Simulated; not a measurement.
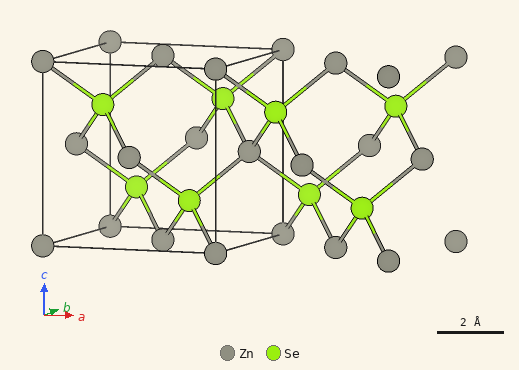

This is a symmetric starting cell of ZnSe (made from another compound by putting Zn in place of Mg). Style: ball-and-stick. Shown: the conventional cell (4 times the calculation's cell), repeated 2 × 1 × 1 with one cell outlined, slightly off an axis. Lengths and directions refer to the drawn axes.

Level of theory: DFT PBE, scalar-relativistic, plane waves, PAW. Settings: plane-wave cutoff 420 eV; k-point mesh 8 × 8 × 8; occupations gaussian; smearing width 0.02 eV; no spin polarisation.

The variant: All lengths are scaled by +4.9 % (volume +15.5 %), the atoms keeping their fractional coordinates. No relaxation follows. The starting cell wasn't computed here and needn't be at equilibrium, so the pressure needn't be due to the change alone.

What does the calculation give for the changed structure?

Near-neighbour distances before and after: Se–Zn 2.459 → 2.580 Å. The space group stays F-43m (No. 216). The pressure is −5.0 GPa (not all of it need come from the change, since the unchanged cell can be under pressure at this level too). All forces vanish by symmetry.

The changed structure in the same view:

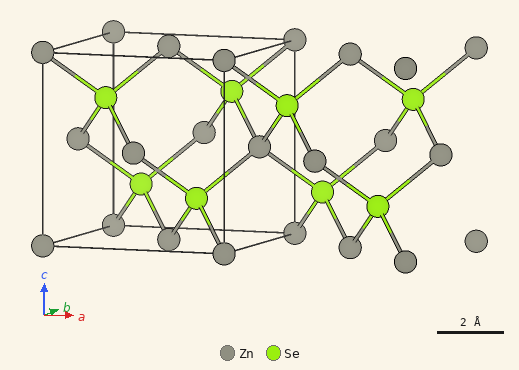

The PBE single point behind this (2 atoms in its input) needed 5 s (wall time) on one thread (processor not recorded). The command was `dft run input.yaml --threads 1 --pin off --max-ram 1331MiB --backend cpu --events-out ev --progress --plain --runs-dir out`. The program was a development build.
